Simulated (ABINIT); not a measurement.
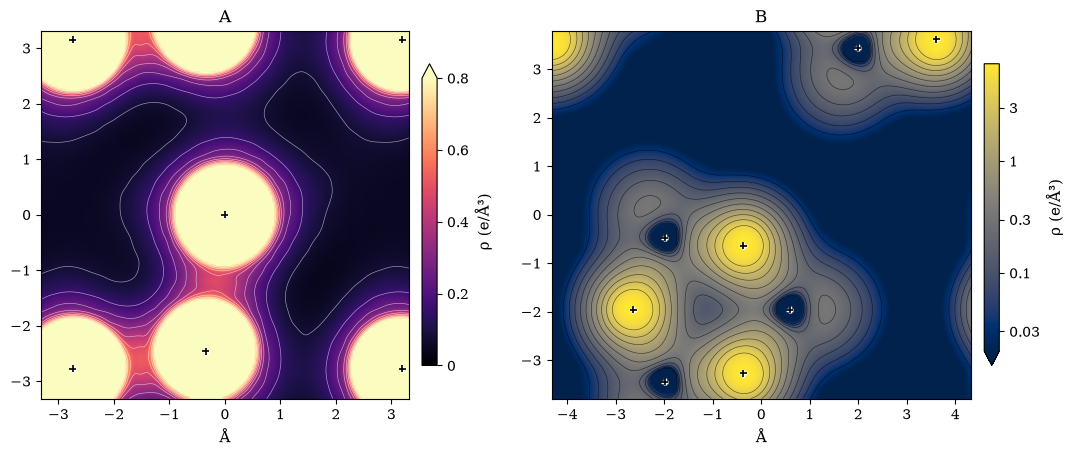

The valence electron density of 2 systems, each on a plane through atoms (crosses mark nuclei in the plane).

Method: Kohn-Sham DFT of a periodic cell, PBE, JTH PAW PBE v2.0 in ABINIT.

System 1: SiO2, the (001) plane of the conventional cell. Space group R32; a structure from a database of computed crystals, not necessarily the ambient phase; computed pressure about 3 GPa in this cell.

System 2: Ge, the (001) plane of the conventional cell. Space group P1; not relaxed (largest force 1.2 eV/Å); computed pressure about 3 GPa in this cell.

```
CELL_PARAMETERS angstrom
5.93000 0.00000 0.00000
0.00000 5.93000 0.00000
0.00000 0.00000 6.98000
ATOMIC_POSITIONS crystal
Ge 0.37955 0.17300 0.75066
Ge 0.32695 0.87292 0.49431
Ge 0.62407 0.83734 0.24885
Ge 0.67054 0.11862 0.99765
Ge 0.87510 0.33745 0.50436
Ge 0.83039 0.62692 0.75362
Ge 0.12915 0.66748 0.99939
Ge 0.16225 0.36910 0.24901
Ge 0.56623 0.42259 0.24922
Ge 0.92376 0.92416 0.49726
Ge 0.42605 0.58232 0.74732
Ge 0.07567 0.07141 0.99336
```

### Which map belongs to which system?

Panel A is system 2, Ge: the plane holds Ge. Ge–Ge (2.42 Å): ρ is about 0.52 e/Å³ halfway. Panel B is system 1, SiO2: the plane holds Si and O. Si–O (1.62 Å): the density is about 1.2 e/Å³ at the midpoint.

Time and hardware: of two timed runs behind this (PBE single point; inputs of 9 to 12 atoms), the shorter took 3.1 min of wall time and the longer 61 min, on 1 to 4 threads or MPI ranks of Intel Xeon Platinum 8259CL (Skylake/Cascade Lake) or Intel Xeon Platinum 8488C (Sapphire Rapids). Launch command of the longer: `mpirun --bind-to none -np 4 abinit run.abi > log 2>&1`. The hosts were shared with other jobs, which can slow a run.
